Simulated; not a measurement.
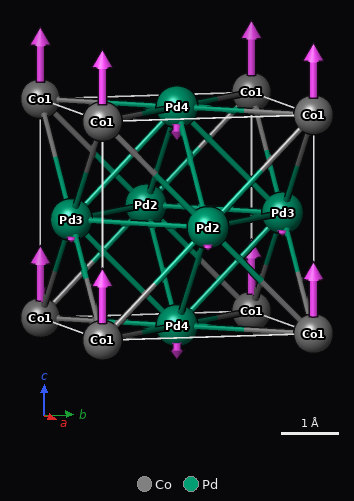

One vibrational mode of solid CoPd3 at the zone centre. The pink arrows give the relative displacements of the atoms. The picture is a ball-and-stick view of the cell of the calculation, seen slightly off an axis.

The calculation used an electronic-structure code, DFT PBE, scalar-relativistic, plane waves, PAW.

Input file:
```yaml
crystal:
  lattice:
    - [3.8658501086, 0.0, 0.0]
    - [0.0, 3.8658501086, 0.0]
    - [0.0, 0.0, 3.8658501086]
  atoms:
    - { symbol: Co, position: [0.0, 0.0, 0.0], spin: 2.31 }
    - { symbol: Pd, position: [0.0, 0.5, 0.5], spin: 0.38 }
    - { symbol: Pd, position: [0.5, 0.0, 0.5], spin: 0.38 }
    - { symbol: Pd, position: [0.5, 0.5, 0.0], spin: 0.38 }
basis:
  ecutwfc: 420
kpoints:
  mp_grid: { grid: [12, 12, 12] }
hamiltonian:
  xc: pbe
scf:
  occupations: { method: gaussian, width: 0.2 }
output:
  eigenvalues: true
  populations: true
magnetization:
  spin_polarized: true
phonons:
  method: dfpt
  eigenvectors: true
```

Run as
```bash
dft run input.yaml --threads 1 --pin off --max-ram 2560MiB --backend cpu --events-out ev --progress --plain --runs-dir out
```

The frequencies depend somewhat on the k-mesh and the smearing.

Q: Give the symmetry, activity and frequency of this mode.

A: This is the T₁u mode (triply degenerate; one member of the set is drawn) at 4.52 THz, optical level 2 of 3, counted from below, infrared-active by symmetry. All motion is along c; the kinetic energy is shared as Co 82 %, Pd 18 %. In this calculation the crystal has no gap, so free carriers would screen its infrared response.

Timing: the PBE phonon run behind this took 40 min of wall time on one thread of Arm Neoverse N1, with a peak memory of 2 GiB. The host was shared, and the program was a development build.
